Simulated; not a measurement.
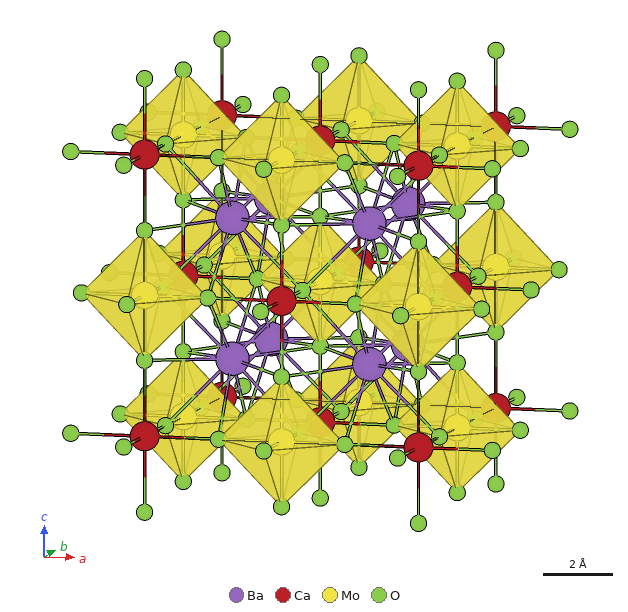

Crystal structure, polyhedral style, seen slightly off an axis. The lines enclose the conventional unit cell; boundary atoms appear with their images. Some atoms of the next cells are drawn as well.

The composition is Ba$_{2}$CaMoO$_{6}$.

### What structure family is shown?

Double perovskite (elpasolite, K₂NaAlF₆ type).

### Give the coordination environment of Ca.

Six O in an octahedral arrangement at about 2.2 Å.

### How many neighbours does Mo have, and of what kind?

Six O in an octahedral arrangement at about 1.9 Å.

The model was built from a structure as deposited in the Crystallography Open Database, scaled to 102.1 % of the listed volume. The picture shows the end point of a geometry optimisation with the program, DFT, PAW plane waves, PBE.

At this level of theory the cell isn't at rest (compressed, at 5 GPa), so its distances can differ from those at equilibrium, the more so the softer the solid.

The run behind this (10 atoms in its input) took 57 s on 2 threads of Arm Neoverse V1. The command was `dft run input.yaml --threads 2 --pin off --max-ram 3584MiB --backend cpu --events-out ev --progress --plain --runs-dir out`. The host was shared with other jobs. The program was a development build.
